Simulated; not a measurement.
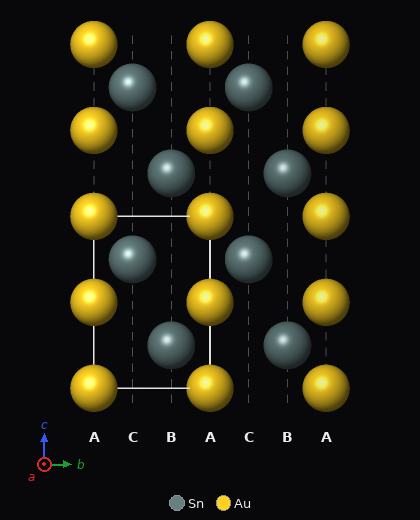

Projection along an edge of the hexagonal mesh, stacking direction c upwards. The dashed lines mark the three columns A (0, 0), B (1/3, 2/3) and C (2/3, 1/3). The sequence starts with the first layer at or above the cell's origin.

SnAu (space group P6_3/mmc, No. 194): the geometry relaxed with DFT LDA, scalar-relativistic, plane waves, PAW.

Read off the stacking sequence over one period.

Answer. Au(A) – Sn(B) – Au(A) – Sn(C) (four layers in 5.51 Å).

Timing: a run of the LDA cell relaxation behind this (4 atoms in its input) took 31 s of wall time on 2 threads of Arm Neoverse V2, with a peak memory of 0.53 GiB. The host was shared, and the program was a development build.
